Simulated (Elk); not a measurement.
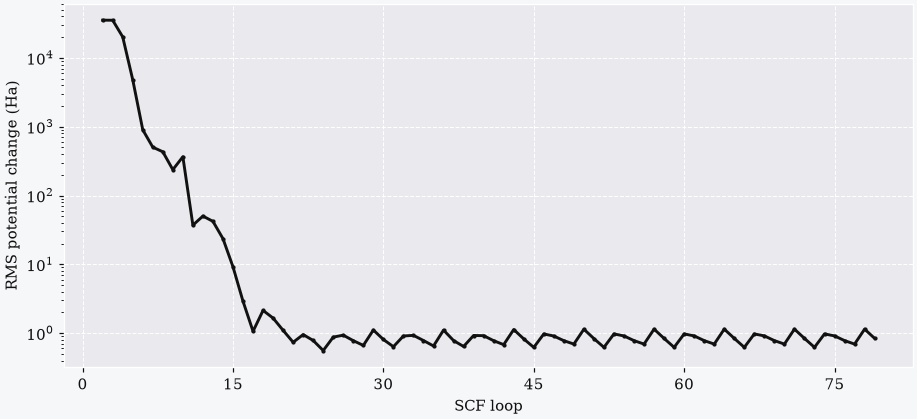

The plot shows the SCF loops of a calculation: RMS potential change. The target for the potential change is 0.6 Ha, and the program also tests an averaged energy change.

- system: Os (P6_3/mmc, 2 atoms in the cell)
- method: DFT, TB-mBJ exchange potential with LDA correlation, all-electron APW+lo, Dirac cores, scalar-relativistic bands (Elk); R·Gmax 8, smearing of 0.054 eV, 12×12×7 k-mesh

**Was self-consistency reached?**

Not converged after 80 loops. The potential change stalls around 0.8 from about step 17 on.

**Read the potential change at the first and at the last step drawn.**

It starts near 4 × 10⁴ and ends near 0.8 Ha.

The Elk run behind this (2 atoms in its input) lasted 19 min of wall time on one thread of Arm Neoverse N1. Launch command: `OMP_NUM_THREADS=1 elk`. The host was shared with other jobs, which can slow a run.
